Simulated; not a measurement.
# Geometry relaxation of Ti₃Si

System: Ti₃Si (8 atoms in the cell).
Method: DFT r2SCAN, scalar-relativistic, plane waves, PAW, no spin polarisation.

The structure derives from a Materials Project entry. It belongs to a series of runs on one base structure; here: volume × 0.97, shape and atoms relaxed. Figures and captions count atoms from 1; the log counts them from 0 in places.

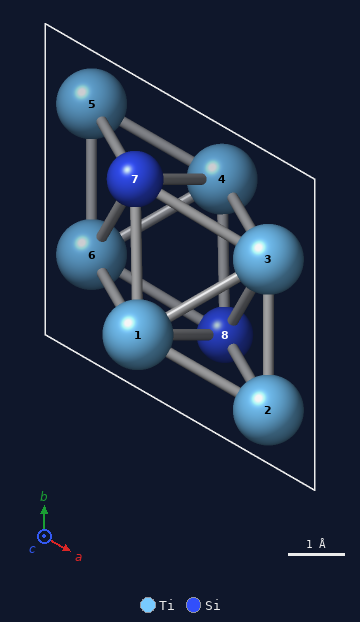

*The starting structure (ball-and-stick view of the cell of the calculation, along the c axis; atoms are numbered from 1 in the order of the input). An atom can appear more than once, as a periodic image.*

Near neighbours in the periodic cell (some may lie outside the picture): Ti has 4 Si at 2.72 to 2.79 Å and 8 Ti at 2.70 to 2.87 Å; Si has 12 Ti at 2.72 to 2.79 Å.

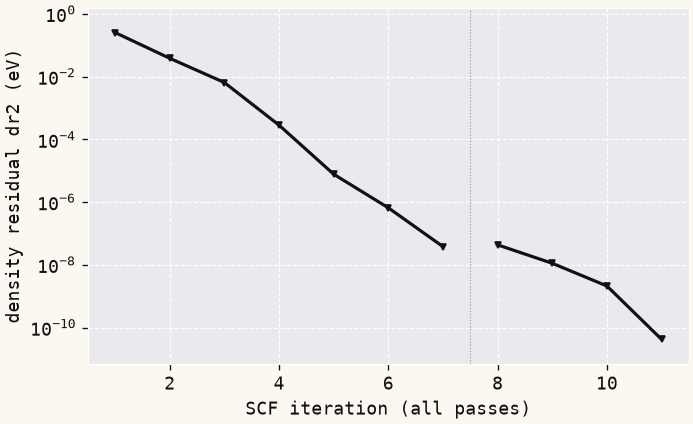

*Convergence of the self-consistent field: density residual dr2 against the SCF iteration. The dotted lines part the SCF passes of the relaxation: geometry steps, rejected trials and re-solves on a re-selected basis.*

The passes take 7 and 4 iterations.

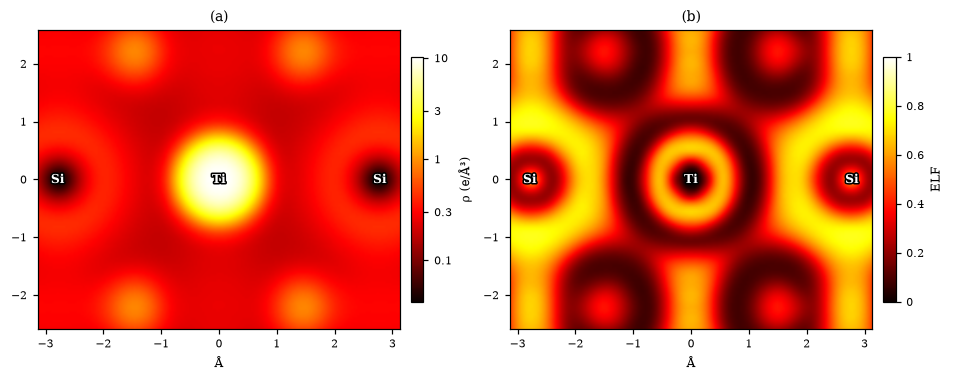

*(a) valence electron density; (b) electron localisation function on the (010) plane of the conventional cell.*

The section cuts through Ti and Si sites. Ti–Si (2.79 Å): the density is about 0.25 e/Å³ at the midpoint; the ELF is about 0.40 at the midpoint. Away from the nuclei the density in this plane falls to 0.18 e/Å³ at its lowest. The strong features right at Ti lie inside the PAW spheres (semicore, d or f shells) and say nothing about bonding. In a PAW calculation such maps are meaningful between the atoms, not at the nuclei.

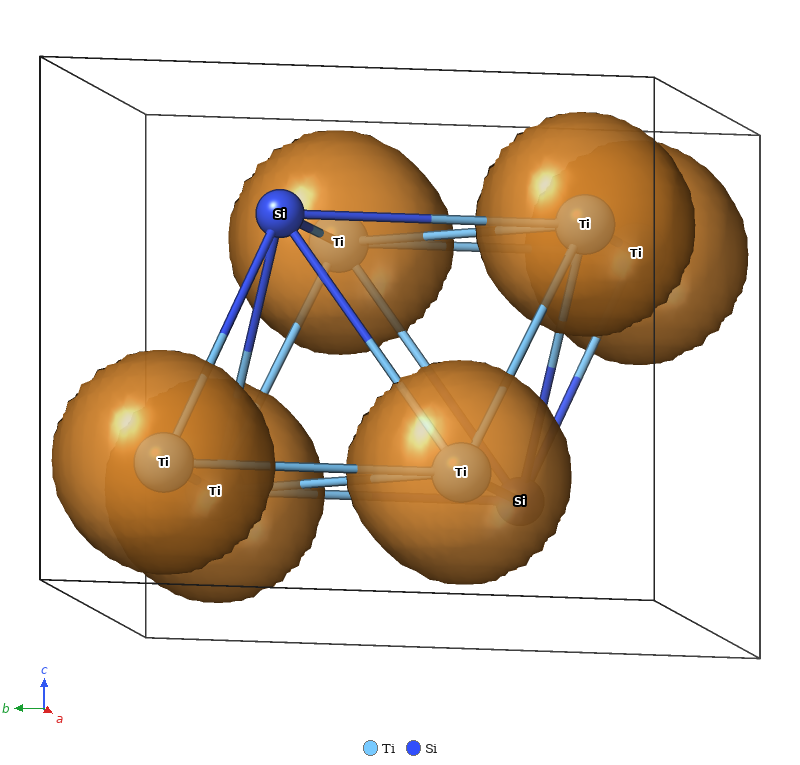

*Isosurface of the valence charge density (pseudo) at 0.5 e/Å³ (orange), seen at an oblique angle. Sticks mark near contacts. The outline is the cell set on symmetry axes.*

At this value the density breaks into separate islands; it holds about 65 % of the electrons treated as valence (semicore included). It is pinched off along the Ti–Ti (2.70 Å), Ti–Si (2.72 Å), Ti–Ti (2.78 Å) and Ti–Si (2.79 Å) contacts. On the grid the lowest density along these lines, outside the cores, is 0.25 e/Å³ (Ti–Ti, 2.70 Å), 0.26 e/Å³ (Ti–Si, 2.72 Å), 0.21 e/Å³ (Ti–Ti, 2.78 Å) and 0.23 e/Å³ (Ti–Si, 2.79 Å).

These pictures come from the run below.

**Input**
```yaml
crystal:
  lattice:
    - [5.5717019525, 0.0, 0.0]
    - [-2.7858509763, 4.8252354332, 0.0]
    - [0.0, 0.0, 4.458449073]
  atoms:
    - { symbol: Ti, position: [0.3436961574, 0.1718480787, 0.75] }
    - { symbol: Ti, position: [0.8281519213, 0.1718480787, 0.75] }
    - { symbol: Ti, position: [0.8281519213, 0.6563038426, 0.75] }
    - { symbol: Ti, position: [0.6563038426, 0.8281519213, 0.25] }
    - { symbol: Ti, position: [0.1718480787, 0.8281519213, 0.25] }
    - { symbol: Ti, position: [0.1718480787, 0.3436961574, 0.25] }
    - { symbol: Si, position: [0.3333333333, 0.6666666667, 0.75] }
    - { symbol: Si, position: [0.6666666667, 0.3333333333, 0.25] }
basis:
  ecutwfc: 500
kpoints:
  mp_grid: { grid: [6, 6, 8] }
hamiltonian:
  xc: r2scan
scf:
  occupations: { method: gaussian, width: 0.1 }
output:
  forces: true
  stress: true
  eigenvalues: true
  write_density: true
  write_potential: true
  elf: true
  volumetric_format: npy
relax:
  adjacent_minimum: "off"
  f_tol: 0.01
  max_steps: 30
  cell: { stress_tol: 0.1, fix: [volume] }
```

Command:
```bash
dft run input.yaml --threads 2 --pin off --max-ram 5120MiB --backend cpu --events-out ev --progress --plain --runs-dir out
```

**The program's output**
```
Engine: dft, x86_64-unknown-linux-gnu
Pseudopotentials: kind: paw
Pseudopotential: Ti, paw, valence charge 12, recommended cutoff 500 eV (meta_gga), Ti.paw
Pseudopotential: Si, paw, valence charge 4, recommended cutoff 500 eV (meta_gga), Si.paw
Functional definition: r2SCAN
  parameter k0 = 0.174
  parameter k1 = 0.065
  parameter a1 = 4.9479
  exchange = r2scan_x(k0 = k0, k1 = k1, a1 = a1)
  correlation = r2scan_c
Crystal: 8 atoms, lattice volume = 119.864 Å³
Basis set: ecut = 500 eV, 2999 PW (Γ), exchange–correlation on 180×180×144 points (64 copies of the dense FFT grid, shifted against one another)
Bands: 48, of which v1, the nominal top of the filled ones, is band 40 counted from 1 (39 counted from 0)
Symmetry: 24 space group operations
Space group: P63/mmc (ITA 194), of the structure as read, at distance tolerance 4.9e-5 Å
k-points: 35 of 288
Non-local potential: Ti, projectors of the file, l = 0: 3, l = 1: 2, l = 2: 3, l = 3: 1
Non-local potential: Si, projectors of the file, l = 0: 2, l = 1: 2, l = 2: 2
PAW form: soft (Blöchl's): semilocal exchange-correlation on the pseudo side does not see the compensation charge
PAW frozen core: Ti, regenerated for the run's functional (the file was generated under x = pbe(κ = 0.804, μ = 0.2195149727645171), c = pbe(β = 0.06672455060314922))
PAW frozen core: Si, regenerated for the run's functional (the file was generated under x = pbe(κ = 0.804, μ = 0.2195149727645171), c = pbe(β = 0.06672455060314922))
PAW one-centre angular grid: Ti, 590 points (default); XC on 160 Gauss nodes
PAW one-centre angular grid: Si, 302 points (default); XC on 160 Gauss nodes
Initial density: superposition of atomic densities (neutral atoms: chi_scale 0, normalization atom), corrected by the library's trained network
Initial wavefunctions: pseudopotential atomic-orbital guess
Functional: x = r2scan, c = r2scan; τ floored in thin density (d = 2e-4 eV/Å³)
SCF iter   1: F=—  HF=-16307.991520 eV  |F-HF|=—  |Δ(HF+E_count)|=         —  Δρ=1.51e-2  dr2=2.54e-1  dr2_τ=9.23e-2  ethr=1.77e-3  ⟨swp⟩=6.4  Hψ=6870  notcnv=0
preconditioner: auto → Kerker (q_TF=auto, 2.550 Å⁻¹)  [metal: Δε(μ)=0.012 eV  Ē_g=4.152 eV  σ=0.100 eV  W_gap=0.07  n_scr=26 (ndim 8)  ℏωp=19.2 eV  f_vac=0.000  D(μ)=6.61/eV (n_scr^D=70)]
SCF iter   2: F=—  HF=-16308.224294 eV  |F-HF|=—  |Δ(HF+E_count)|=   2.33e-1  Δρ=6.00e-3  dr2=3.84e-2  dr2_τ=2.39e-3  ethr=3.17e-4  ⟨swp⟩=2.2  Hψ=3389  notcnv=0  defer=49
SCF iter   3: F=—  HF=-16308.224893 eV  |F-HF|=—  |Δ(HF+E_count)|=   5.99e-4  Δρ=2.54e-3  dr2=6.48e-3  dr2_τ=4.26e-4  ethr=4.80e-5  ⟨swp⟩=2.0  Hψ=2102  notcnv=0  defer=49
SCF iter   4: F=—  HF=-16308.226883 eV  |F-HF|=—  |Δ(HF+E_count)|=   1.99e-3  Δρ=4.66e-4  dr2=2.84e-4  dr2_τ=8.18e-6  ethr=8.10e-6  ⟨swp⟩=2.0  Hψ=2126  notcnv=0  defer=49
SCF iter   5: F=—  HF=-16308.226942 eV  |F-HF|=—  |Δ(HF+E_count)|=   5.99e-5  Δρ=8.56e-5  dr2=7.75e-6  dr2_τ=3.64e-7  ethr=3.55e-7  ⟨swp⟩=2.0  Hψ=2202  notcnv=0  defer=49
SCF iter   6: F=—  HF=-16308.227009 eV  |F-HF|=—  |Δ(HF+E_count)|=   6.65e-5  Δρ=1.90e-5  dr2=6.57e-7  dr2_τ=1.07e-8  ethr=9.69e-9  ⟨swp⟩=2.0  Hψ=2245  notcnv=0  defer=49
SCF iter   7: F=-16308.227009 eV  HF=-16308.227009 eV  |F-HF|=1.65e-8  |Δ(HF+E_count)|=   5.66e-8  Δρ=5.24e-6  dr2=3.81e-8  dr2_τ=7.38e-10  ethr=1.25e-10  ⟨swp⟩=13.7  Hψ=10972  notcnv=0
SCF 1 converged in 7 iterations: F = -16308.227009 eV  dr2 = 3.81e-8
  greatest PAW one-centre occupation: 1.001 electrons in one spin orbital (limit 2), on the Ti atom at site 4 (counted from 0), in its partial waves of l = 1
relax step   1: F+E_penalty+E_count = -16308.22700904 eV  Δ(F+E_penalty+E_count) = +0.000e0 eV  max|allowed force component| = 9.388e-3 eV/Å  Δτ_max = 0.0000 Å  P = +4.632 GPa  Ω = 119.864 Å³  fix = [volume]  reactions: volume +4.632 GPa  (7 SCF iters, dr2 threshold 1.00e-7 eV, accepted)
Initial density: handed on by an earlier stage of this run
Initial wavefunctions: pseudopotential atomic-orbital guess (no wavefunctions were taken with the density)
iter 1 solved again at ethr=4.50e-7 eV; its pass at ethr=3.10e-3 eV (dr2=3.60e-4 eV) is discarded
SCF iter   1: F=—  HF=-16308.226942 eV  |F-HF|=—  |Δ(HF+E_count)|=         —  Δρ=5.44e-6  dr2=4.34e-8  dr2_τ=8.05e-10  ethr=4.50e-7  ⟨swp⟩=3.2  Hψ=10607  notcnv=0
eigensolver tolerance schedule: the retry pair's looser diagonalisation over-reported the residual by 8289.44 of it (diagonalisation noise at an unbounded share of the residual, at the tolerance the schedule requests for it); recorded, not acted on — ethr = c·dr2/N_el stays at c = 1.0e-1
preconditioner: auto → Kerker (q_TF=auto, 2.550 Å⁻¹)  [metal: Δε(μ)=0.006 eV  Ē_g=4.061 eV  σ=0.100 eV  W_gap=0.04  n_scr=26 (ndim 8)  ℏωp=19.2 eV  f_vac=0.000  D(μ)=6.60/eV (n_scr^D=70)]
SCF iter   2: F=—  HF=-16308.227009 eV  |F-HF|=—  |Δ(HF+E_count)|=   6.73e-5  Δρ=3.11e-6  dr2=1.12e-8  dr2_τ=2.78e-10  ethr=5.42e-11  ⟨swp⟩=3.0  Hψ=3322  notcnv=0
SCF iter   3: F=—  HF=-16308.227009 eV  |F-HF|=—  |Δ(HF+E_count)|=  5.62e-10  Δρ=1.22e-6  dr2=2.12e-9  dr2_τ=7.20e-11  ethr=1.40e-11  ⟨swp⟩=1.0  Hψ=1680  notcnv=0
SCF iter   4: F=-16308.227009 eV  HF=-16308.227009 eV  |F-HF|=2.18e-11  |Δ(HF+E_count)|=  1.09e-10  Δρ=1.55e-7  dr2=4.21e-11  dr2_τ=2.84e-12  ethr=1.00e-12  ⟨swp⟩=5.3  Hψ=8529  notcnv=0
SCF 2 converged in 4 iterations: F = -16308.227009 eV  dr2 = 4.21e-11
relax step   2: F+E_penalty+E_count = -16308.22700906 eV  Δ(F+E_penalty+E_count) = -1.208e-8 eV  max|allowed force component| = 9.332e-3 eV/Å  Δτ_max = 0.0000 Å  P = +4.632 GPa  Ω = 119.864 Å³  fix = [volume]  reactions: volume +4.632 GPa  stress off target by 5.72e-2 GPa on what of the cell is left free  SCF on the basis re-selected at this cell (its energy is not comparable with the rows above)  (4 SCF iters)
basis re-selected at this cell: Δ(F+E_penalty+E_count) = -1.208e-8 eV, ΔP = +0.000 GPa vs the last step (what re-selecting the basis moved, of the pressure what is left beyond the Pulay correction that the steps carried, after the strain that the cell walked since its last selection, with what the two solves' SCF thresholds leave and, on support functions, any second-order correction that the steps lacked; it is no measure of the basis error at this ecutwfc). This SCF's stress stands 5.72e-2 GPa from its target on what of the cell is left free (relax.cell.stress_tol is 1.00e-1 GPa) and its largest allowed force component is 9.33e-3 eV/Å (relax.f_tol is 1.00e-2 eV/Å): within both
SCF converged after 4 iterations
Free energy (F): -16308.227009 eV
Harris-Foulkes:  -16308.227009 eV  (|F-HF|=2.18e-11)
Internal energy: -16308.194003 eV  (E = F + TS)
E sigma→0 (E₀):  -16308.210506 eV
Entropy (-TS):   -0.033006 eV (-4.126 meV/atom)
Fermi energy:    14.426988 eV
--- Per-component energies (eV) ---
  E_band       = -883.711858
  E_kinetic    = 1736.162768
  E_local      = -5072.694250  (includes V_loc(G=0)·N_el)
  E_nonlocal   = 95.224341
  E_hartree    = 2149.032608
  E_xc         = -668.283823
  E_vxc        = -907.925473  (∫ρ·V_xc dr)
  E_paw        = -7383.118966  (= ΣΔE_a)
  E_vpaw       = -1091.715640  (= ΣTr[D̂ρ^β])
  E_aug_tail   = 0.000582  (compensation charges beyond the density's cutoff)
  E_vtau       = 59.170461  (kinetic-family band-sum trace: ∫τ·v_τ [+ j·A + Jᵃ·Aᵃ] dr)
  E_ewald      = -7162.843654
  E_core_change = -1.673609  (= ΣΔE_core)
  E_smearing   = -0.033006  (= −TS)
  E_closure    = -0.000000  (closes the sum)
  Σ components = -16308.227009   (vs F -16308.227009, Δ=0.00e0)
--- Forces (eV/Å), atoms counted from 1 ---
  atom   1  Ti    -0.00808160    -0.00466592     0.00000000
  atom   2  Ti     0.00808160    -0.00466592     0.00000000
  atom   3  Ti    -0.00000000     0.00933183     0.00000000
  atom   4  Ti     0.00808160     0.00466592     0.00000000
  atom   5  Ti    -0.00808160     0.00466592     0.00000000
  atom   6  Ti     0.00000000    -0.00933183     0.00000000
  atom   7  Si    -0.00000000    -0.00000000     0.00000000
  atom   8  Si     0.00000000     0.00000000     0.00000000
  max |Σ_I F_I| component: 1.45e-17 eV/Å
--- Stress (GPa, compression-positive) ---
        4.603275       0.000000       0.000000
        0.000000       4.603275       0.000000
        0.000000       0.000000       4.689107
  P = ⅓ Tr σ = 4.6319 GPa (46.319 kbar)
--- Band table (eV; the first three rows and the last of 35) ---
  k-point 0: bands = ["-44.6572", "-44.5110", "-44.5067", "-44.5067", "-44.4374", "-44.4374", "-20.2110", "-20.1998", "-20.0416", "-20.0416", "-20.0237", "-19.9543", "-19.9543", "-19.9154", "-19.9154", "-19.7585", "-19.5979", "-19.5979", "-19.5180", "-19.5122", "-19.3825", "-19.3825", "-19.3728", "-19.3728", "3.9816", "6.1766", "10.5132", "10.7602", "10.7602", "11.1760", "11.1760", "11.4324", "12.0484", "12.4097", "12.5081", "12.5081", "12.9167", "12.9167", "13.5734", "14.0458", "14.9572", "14.9572", "15.0415", "15.0782", "15.0782", "16.3870", "16.3870", "16.4845"]
  k-point 1: bands = ["-44.6517", "-44.5166", "-44.5041", "-44.5041", "-44.4400", "-44.4400", "-20.2084", "-20.1946", "-20.0822", "-20.0822", "-20.0113", "-19.9789", "-19.9789", "-19.8585", "-19.8585", "-19.7493", "-19.5881", "-19.5881", "-19.5408", "-19.5218", "-19.3827", "-19.3827", "-19.3739", "-19.3739", "4.0932", "6.1297", "10.5764", "10.7996", "10.7996", "11.0220", "11.3066", "11.3066", "11.8666", "12.5788", "12.5788", "12.7525", "12.7525", "12.7888", "13.6444", "14.1155", "14.8980", "14.8980", "15.1090", "15.1090", "15.1408", "16.3419", "16.4376", "16.4376"]
  k-point 2: bands = ["-44.6359", "-44.5325", "-44.4965", "-44.4965", "-44.4475", "-44.4475", "-20.2014", "-20.1849", "-20.1308", "-20.1308", "-20.0354", "-20.0354", "-19.9702", "-19.7636", "-19.7636", "-19.7230", "-19.6044", "-19.5731", "-19.5731", "-19.5489", "-19.3834", "-19.3834", "-19.3769", "-19.3769", "4.4070", "5.9874", "10.4324", "10.4838", "10.9233", "10.9233", "11.6807", "11.6807", "11.8222", "12.3602", "12.3602", "12.7668", "12.7668", "13.2847", "13.7661", "14.1938", "14.7380", "14.7380", "15.0488", "15.0488", "15.4325", "16.0440", "16.4130", "16.4130"]
  k-point 34: bands = ["-44.5475", "-44.5475", "-44.5093", "-44.5093", "-44.4721", "-44.4721", "-20.1209", "-20.1209", "-20.0331", "-20.0331", "-19.9464", "-19.9464", "-19.8197", "-19.8197", "-19.8194", "-19.8194", "-19.6706", "-19.6706", "-19.5425", "-19.5425", "-19.5329", "-19.5329", "-19.4180", "-19.4180", "5.9382", "5.9382", "9.2049", "9.2049", "10.3173", "10.3173", "11.8682", "11.8682", "12.2683", "12.2683", "13.7187", "13.7187", "13.7202", "13.7202", "13.9349", "13.9349", "14.7528", "14.7528", "15.1640", "15.1640", "15.1968", "15.1968", "15.8294", "15.8294"]
--- Relaxed structure (1 steps of the walk, 1 accepted, 1 SCFs on fresh bases) ---
  F+E_penalty+E_count = -16308.22700906 eV   max|allowed force component| = 9.332e-3 eV/Å   (the final SCF, on the basis selected at the relaxed cell)
  cell:  # Å, volume = 119.8644 Å³
    - [5.57170195251134, 2.8867427364335307e-11, 0.0]
    - [-2.78585097628067, 4.825235433175745, 0.0]
    - [0.0, 0.0, 4.458449073]
  atoms:
    - { symbol: Ti, position: [0.3436961573999999, 0.17184807869999993, 0.7499999999999998] }
    - { symbol: Ti, position: [0.8281519212999999, 0.17184807869999996, 0.7499999999999998] }
    - { symbol: Ti, position: [0.8281519212999999, 0.6563038426, 0.7499999999999998] }
    - { symbol: Ti, position: [0.6563038425999999, 0.8281519212999998, 0.24999999999999994] }
    - { symbol: Ti, position: [0.17184807869999996, 0.8281519212999999, 0.24999999999999994] }
    - { symbol: Ti, position: [0.1718480787, 0.3436961573999999, 0.24999999999999994] }
    - { symbol: Si, position: [0.3333333333333333, 0.6666666666666666, 0.7499999999999998] }
    - { symbol: Si, position: [0.6666666666666667, 0.3333333333333333, 0.24999999999999994] }
```

**Trajectory as extended XYZ (Å, eV, eV/Å), 2 frames, from step=1 to step=2**
```
8
Lattice="5.5717 0.0000 0.0000 -2.7859 4.8252 0.0000 0.0000 0.0000 4.4584" Properties=species:S:1:pos:R:3:forces:R:3 step=1 energy=-16308.22701 pressure_GPa=4.63
Ti    1.4362    0.8292    3.3438   -0.0081  -0.0047   0.0000
Ti    4.1355    0.8292    3.3438    0.0081  -0.0047   0.0000
Ti    2.7859    3.1668    3.3438    0.0000   0.0094   0.0000
Ti    1.3496    3.9960    1.1146    0.0081   0.0047   0.0000
Ti   -1.3496    3.9960    1.1146   -0.0081   0.0047   0.0000
Ti    0.0000    1.6584    1.1146    0.0000  -0.0094   0.0000
Si    0.0000    3.2168    3.3438    0.0000   0.0000   0.0000
Si    2.7859    1.6084    1.1146    0.0000   0.0000   0.0000
8
Lattice="5.5717 0.0000 0.0000 -2.7859 4.8252 0.0000 0.0000 0.0000 4.4584" Properties=species:S:1:pos:R:3:forces:R:3 step=2 energy=-16308.22701 pressure_GPa=4.63
Ti    1.4362    0.8292    3.3438   -0.0081  -0.0047   0.0000
Ti    4.1355    0.8292    3.3438    0.0081  -0.0047   0.0000
Ti    2.7859    3.1668    3.3438    0.0000   0.0093   0.0000
Ti    1.3496    3.9960    1.1146    0.0081   0.0047   0.0000
Ti   -1.3496    3.9960    1.1146   -0.0081   0.0047   0.0000
Ti    0.0000    1.6584    1.1146    0.0000  -0.0093   0.0000
Si    0.0000    3.2168    3.3438    0.0000   0.0000   0.0000
Si    2.7859    1.6084    1.1146    0.0000   0.0000   0.0000
```

**Results in brief**

```json
{"quantity": "outcome", "value": "converged"}
{"quantity": "space group (tolerance 0.01 Å)", "value": "P6₃/mmc (194)"}
{"quantity": "electrons treated", "value": "80"}
{"quantity": "free energy", "value": "−16308.2270 eV"}
{"quantity": "Fermi energy", "value": "14.427 eV"}
{"quantity": "gap on the k-point mesh", "value": "none (metallic)"}
{"quantity": "pressure", "value": "4.63 GPa"}
{"quantity": "final volume", "value": "119.86 Å³"}
{"quantity": "largest force (length of the vector) at the end", "value": "0.009 eV/Å"}
{"quantity": "final cell", "value": "a = 5.572 Å, b = 5.572 Å, c = 4.458 Å, α = 90.00°, β = 90.00°, γ = 120.00°"}
{"quantity": "hardware", "value": "2 threads of AMD EPYC (Zen 3), 32 GiB of memory available, shared host"}
{"quantity": "wall time", "value": "20 s (CPU time 40 s)"}
{"quantity": "peak memory", "value": "0.89 GiB"}
```
